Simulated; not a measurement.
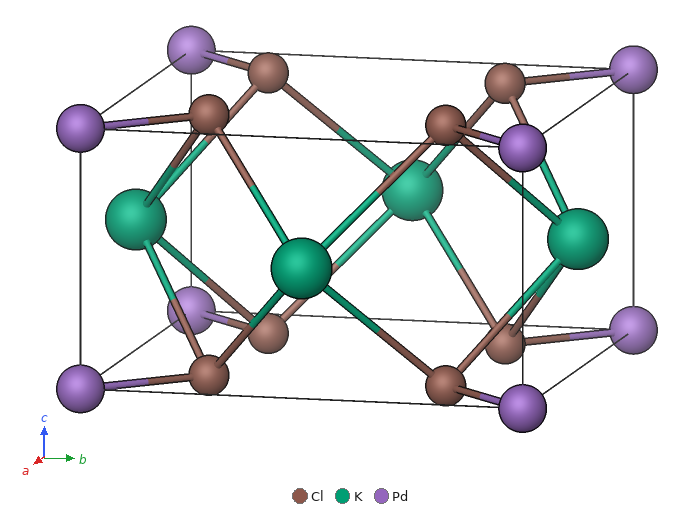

The crystal in a ball-and-stick representation, seen slightly off an axis. Lines trace the edges of the conventional unit cell. Cell: a = 7.11 Å, b = 7.11 Å, c = 4.13 Å, α = 90.00°, β = 90.00°, γ = 90.00°.

Provenance: a structure as deposited in the Crystallography Open Database, scaled to 103.8 % of the listed volume; not relaxed. A calculation with the program used it as input.

### What structure is drawn here?

Chemical formula K2PdCl4. The symmetry is that of P4/mmm (No. 123), on a primitive tetragonal lattice. With Z = 1, the cell contains 2 K, 1 Pd, 4 Cl. Cl is linked to four K and one Pd in a distorted square pyramidal arrangement (about 3.3 Å to K, 2.3 Å to Pd). K bonds to eight Cl in a distorted cubic arrangement at about 3.3 Å. Pd is surrounded by four Cl in a square planar arrangement at about 2.3 Å. With all bonds counted the structure is a three-dimensional framework. Leaving out the bonds to K, what remains is separate PdCl4 groups.

All computed values are from the program, DFT, PAW plane waves, r2SCAN. Settings: wavefunction cutoff 500 eV, k-grid 4×4×6, Gaussian smearing of 0.16 eV, no spin polarisation.

### Is it conducting or gapped at this level?

A semiconductor at this level, with a gap of 1.67 eV on the k-mesh.

### List the Bader charges.

K +0.87 e; Pd +0.64 e; Cl -0.60 e.

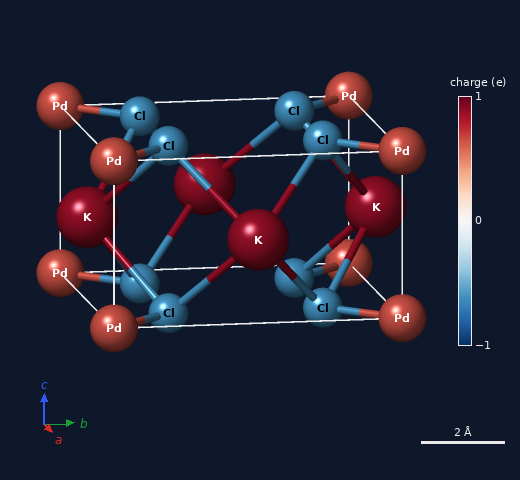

The atoms coloured by those charges. The run's cell of 7 atoms is drawn.

### Does the calculation find this structure at rest?

No. The largest force is 0.17 eV/Å, on Cl. The pressure is -0.7 GPa, so the cell would contract.

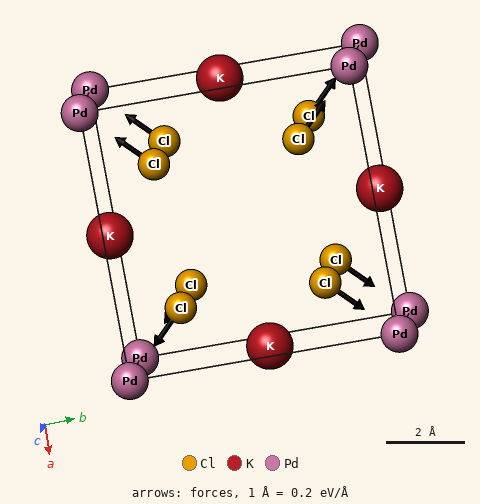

The forces as arrows. The run's cell of 7 atoms is drawn.

The run behind this (7 atoms in its input) took 49 s on one thread (processor not recorded). The program was a development build.
